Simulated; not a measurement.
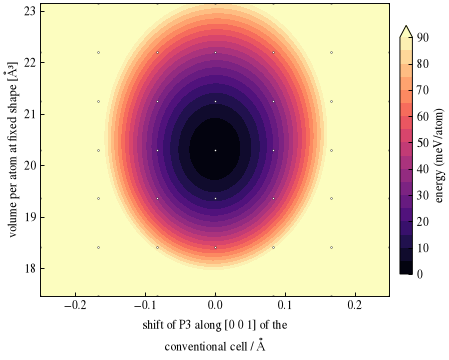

AlGaP2 (P-4m2, No. 115; 4 atoms in the cell). 
- The energy is mapped over a free internal coordinate and the cell.
- The first coordinate is: shift of P3 along [0 0 1] of the conventional cell, Cartesian (0 0 1), its symmetry partners moved as symmetry demands (measured in the relaxed cell); the second: volume per atom at fixed shape.
- Nothing is relaxed (all other coordinates fixed).
- The grid has 7 × 7 points.
- Points are written as (first, second).
- All energies are given in meV/atom relative to the lowest grid point.
- Method: DFT PBEsol, scalar-relativistic, plane waves, PAW. Settings: cutoff 420 eV, k-mesh 8×8×6 in the order of the run's cell vectors, gaussian smearing 0.05 eV, no spin polarisation.

In the figure: filled contours, dots at the grid points, one colour for all values above the top of the scale. Between grid points the surface is interpolated.

### Estimate the position of the minimum and the force constants in these coordinates.

The interpolated minimum is at the first coordinate ≈ 0.000 Å, volume per atom at fixed shape ≈ 20.30 Å³. The curvatures there are about 29 eV/Å² and 0.11 eV/(Å³)², with a cross term of about 0 eV/(Å·Å³) (per cell of 4 atoms). Round the minimum the two coordinates are nearly uncoupled.

PAW datasets: the set soft_1.

Time and hardware: the run behind this (4 atoms in its input) took 8.7 min on one thread of Arm Neoverse V1. The command was `dft run input.yaml --threads 1 --pin off --max-ram 2048MiB --backend cpu --events-out ev --progress --plain --runs-dir out`. The host was shared with other jobs. The program was a development build.
